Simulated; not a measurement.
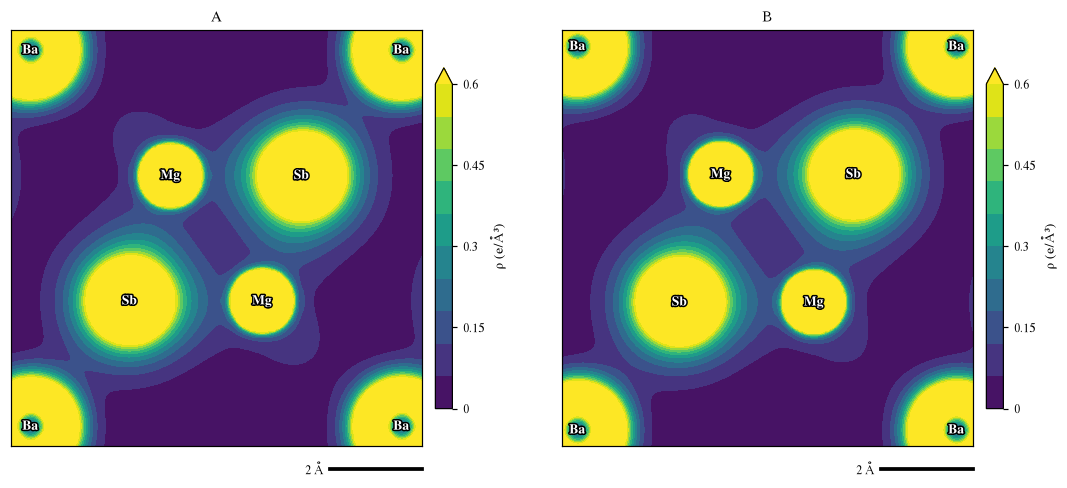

BaMg2Sb2. The valence electron density of two cells that differ in size, on the (110) plane of each (indices in the axes of the calculation cell), at one length scale and on one colour scale; one has 31.6 and the other 33.5 Å³ an atom.

Space group P-3m1.

Method: DFT r2SCAN, scalar-relativistic, plane waves, PAW.

Question: Which panel shows the smaller cell, and what does the compression change?

Answer: Panel A is the smaller cell, by 6 % in volume. From the larger cell to the smaller, the shortest Ba–Sb contact goes from 3.58 to 3.50 Å, and the density at its midpoint from 0.11 to 0.13 e/Å³; Mg–Sb goes from 2.92 to 2.88 Å, and the density at its midpoint from 0.24 to 0.26 e/Å³; the pressure goes from −1.1 to 1.3 GPa.

Run times: of two timed runs behind this (r2SCAN fixed-volume relaxation; inputs of 5 atoms), the shorter took 81 s of wall time and the longer 84 s, on one thread of Arm Neoverse V1. The hosts were shared with other jobs. The program was a development build.
